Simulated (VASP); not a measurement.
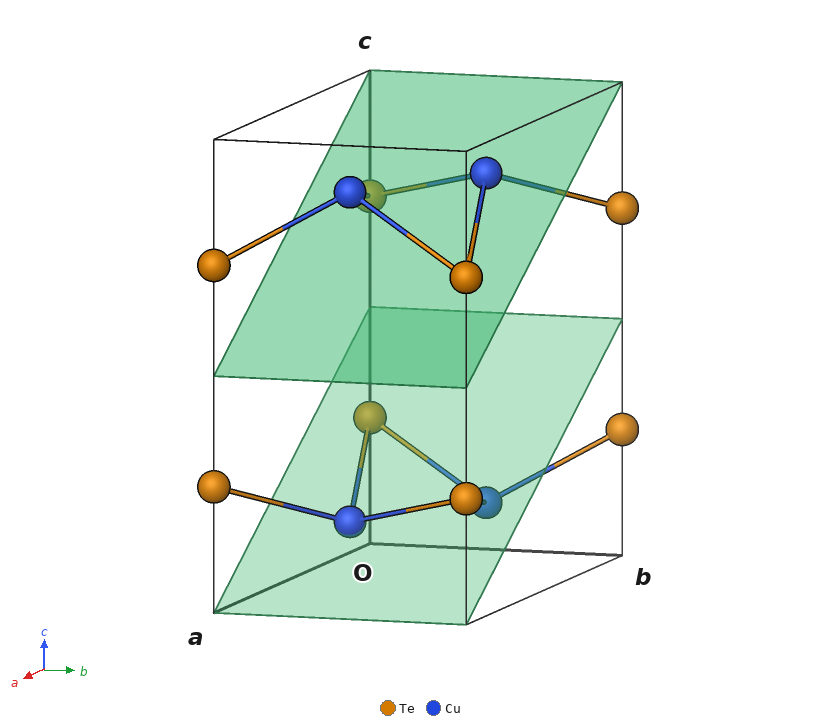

Crystal: Cu2Te, a cell listed in the Materials Project, as set up for an electronic-structure calculation. Every member of one family of equally spaced planes, hx + ky + lz = a whole number, that cuts the unit cell is shaded (one member passes through the origin O, touching the cell only at an edge or corner). The drawing is computed from the coordinates (standard cell, symmetry found to 0.002 Å).

a = 4.304 Å, b = 4.304 Å, c = 8.523 Å, α = 90.00°, β = 90.00°, γ = 120.00°.

Index the planes.

Answer. (1 0 2), in four indices (1 0 −1 2); the opposite sign names the same planes. The member next to the origin meets the axes a at 1, b never, c at 1/2.

What is the spacing?

Answer. d = 2.806 Å.

Which atoms of the cell lie in these planes (within 0.03 Å)?

Answer. No atom.

The space group is P6/mmm, No. 191. How many reflections hkl are equivalent to this one (itself included), and does it occur?

Answer. 12 reflections are equivalent in the Laue class 6/mmm. The space group allows the reflection.

Cost: the PBE single point behind this (6 atoms in its input) took 43 s (wall time) on one MPI rank of Intel Xeon 6975P-C (Granite Rapids). Launch command: `mpirun -np 1 vasp_std > vasp.out`. The host was shared, so the time is rough.
